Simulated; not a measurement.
WN2

Input file:

```
crystal:
  lattice:
    - [1.5093590479, 0.8714288526, 4.9828973367]
    - [-1.5093590479, 0.8714288526, 4.9828973367]
    - [0.0, -1.7428577052, 4.9828973367]
  atoms:
    - { symbol: W, position: [0.0, 0.0, 0.0] }
    - { symbol: "N", position: [0.2601709839, 0.2601709839, 0.2601709839] }
    - { symbol: "N", position: [0.7398290161, 0.7398290161, 0.7398290161] }
basis:
  ecutwfc: 520.0
kpoints:
  mp_grid: { grid: [15, 15, 15] }
hamiltonian:
  xc: pbe
  dispersion: d3bj
scf:
  occupations: { method: gaussian, width: 0.03 }
output:
  forces: true
  stress: true
  eigenvalues: true
  write_density: true
  write_potential: true
  elf: true
  volumetric_format: npy
```

Run with:

```sh
dft run input.yaml --threads 1 --pin off --max-ram 2048MiB --backend cpu --events-out ev --progress --plain --runs-dir out
```

Below, planes, directions and counts refer to the conventional cell (a = 3.02 Å, b = 3.02 Å, c = 14.95 Å, α = 90.00°, β = 90.00°, γ = 120.00°).

Space group R-3m; not relaxed (largest force 1.2 eV/Å); computed pressure about −11 GPa in this cell.

These are results of DFT PBE+D3(BJ), scalar-relativistic, plane waves, PAW, not measurements.

In a PAW calculation such maps are meaningful between the atoms, not at the nuclei.

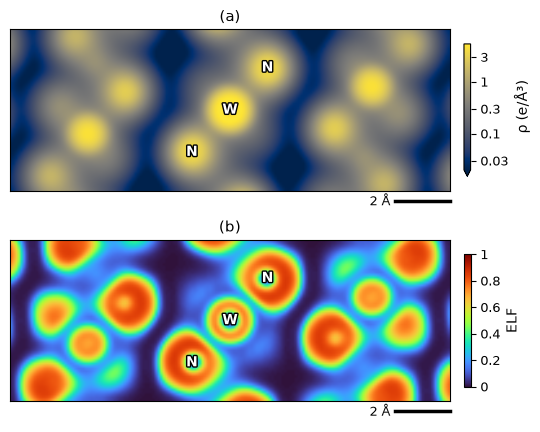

Figure 1. (a) valence charge density (pseudo); (b) electron localisation function on the (111) plane of the conventional cell.

Question: Interpret the plot.

Answer:
- Atoms in the plane: W and N.
- Atoms just off the plane (W, 0.5 Å away and N, 0.4 Å away) can leave unmarked features too.
- W–N (2.06 Å): the density is about 0.86 e/Å³ at the midpoint; the ELF peaks at about 0.80 in the valence shell of N, 0.6 Å from its nucleus, and is about 0.30 at the midpoint.
- Between the atoms the lowest density in this plane is 0.009 e/Å³.
- The features right at W lie inside the PAW spheres, where the map follows smoothed inner orbitals and isn't to be read closely.

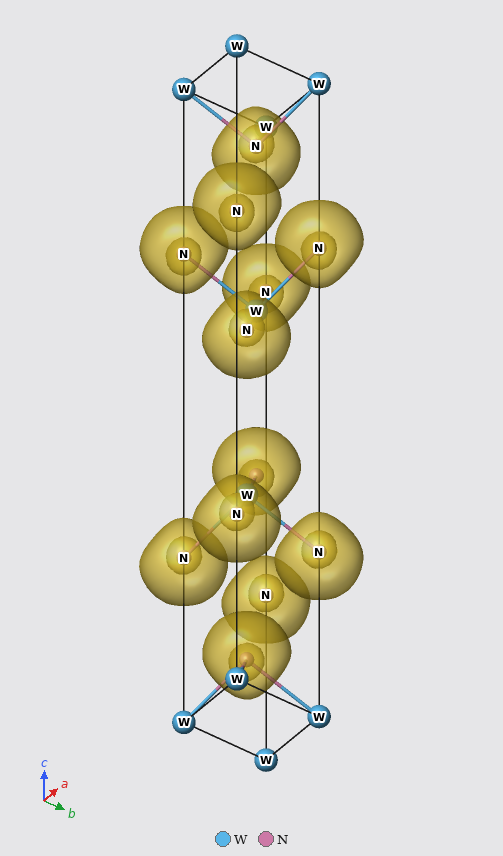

Figure 2. Isosurface of the electron localisation function at 0.65 (yellow), seen at an oblique angle. Core shells and regions of very low density are left out. Sticks mark near contacts.

Question: Where are the electrons localised?

Answer: At this value the surface marks out six regions wrapped around N (the valence shell of each), counted in one cell of 9 atoms. Any copies at cell faces, edges or corners count once.

Run time: the PBE+D3(BJ) single point behind this (3 atoms in its input) took 6.8 s of wall time on one thread of AMD EPYC 9R45 (Zen 5), with a peak memory of 0.54 GiB. The host was shared, so the time is rough. The program was a development build.
